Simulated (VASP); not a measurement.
System: V.

Input file:

```
PREC = Accurate
ENCUT = 520
EDIFF = 1E-7
ISMEAR = 0
SIGMA = 0.15
LREAL = False
LASPH = True
NELM = 100
ALGO = Fast
ISIF = 2
LWAVE = False
LCHARG = True
GGA = PS
LELF = True
LVHAR = True
NBANDS = 12
```

Command:

```sh
cat potpaw_PBE.64/V_sv/POTCAR > POTCAR
mpirun -np 1 vasp_std > vasp.out
```

Below, planes, directions and counts refer to the conventional cell (a = 3.59 Å, b = 3.59 Å, c = 3.73 Å, α = 90.00°, β = 90.00°, γ = 120.00°).

Space group R-3m.

These are results of VASP, Kohn-Sham DFT of a periodic cell, PBEsol, VASP PAW PBE potentials, recommended, not measurements.

Predict the valence pseudo-density and electron localisation function between the atoms.

V–V (2.42 Å): the density is about 0.4 e/Å³ at the midpoint; the ELF is about 0.25 at the midpoint; no shared electron pair shows on this line.

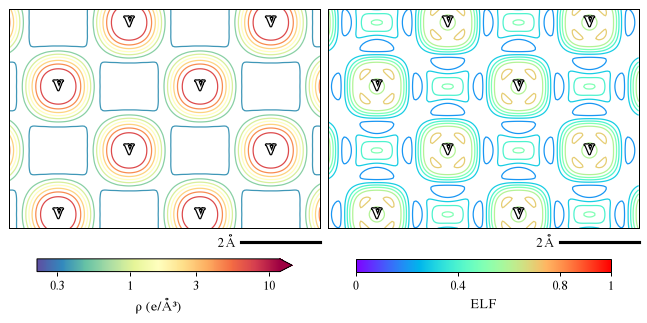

Computed valence pseudo-density and electron localisation function on the (011̄) plane of the conventional cell, in this order. 

The density is the valence pseudo-density of a PAW calculation; it isn't the true density close to the nuclei.

The PBEsol single point behind this took 3.1 min of wall time on one MPI rank of Intel Xeon Platinum 8259CL (Skylake/Cascade Lake). The host was shared with other jobs.
